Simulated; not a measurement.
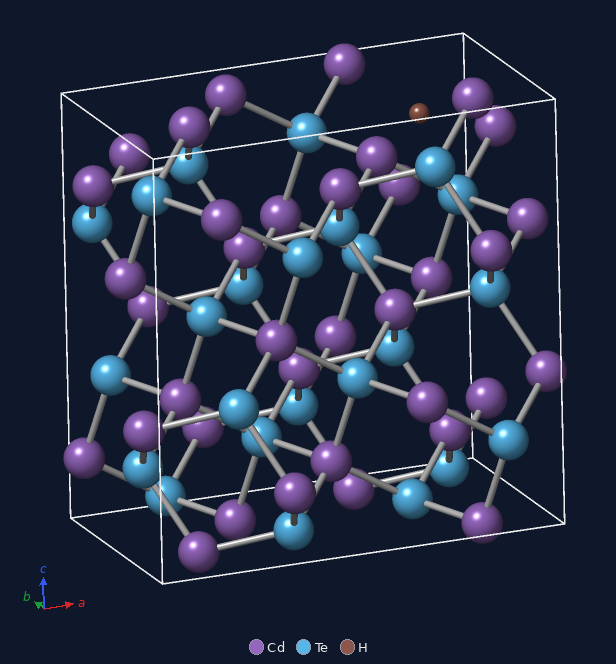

Ball-and-stick drawing of the structure, looking slightly off an axis. The frame is the simulation cell; atoms at its boundary are shown with their periodic copies. Cell: a = 12.093 Å, b = 12.093 Å, c = 12.093 Å, α = 84.11°, β = 84.11°, γ = 84.11°.

State composition, symmetry and coordination.

The material is Cd24Te24H. The structure has R3 (No. 146) symmetry and a rhombohedral (trigonal R) lattice. Counting shared atoms by their share gives 24 Cd, 24 Te, 1 H, or 49 atoms. The coordination shell of Cd holds four Te in a tetrahedral arrangement at about 2.9 Å. Each Te is bonded to four Cd in a tetrahedral arrangement at about 2.9 Å. The bonds build a three-dimensional framework; H atoms get no bond from the drawing's distance rule.

It derives from a structure listed in the Materials Project, repeated into a supercell with a point defect put in. Earlier steps of the study, as a rule a relaxation of our own, may have changed the cell and positions, so they can lie some per cent off the listed ones. It was set up as input for a calculation with the program.

Run time: the PBE relaxation behind this (49 atoms in its input) was stopped at its time limit after 14 min of wall time on 4 threads of Arm Neoverse V1, with a peak memory of 7.6 GiB. The host was shared with other jobs. The program was a development build.
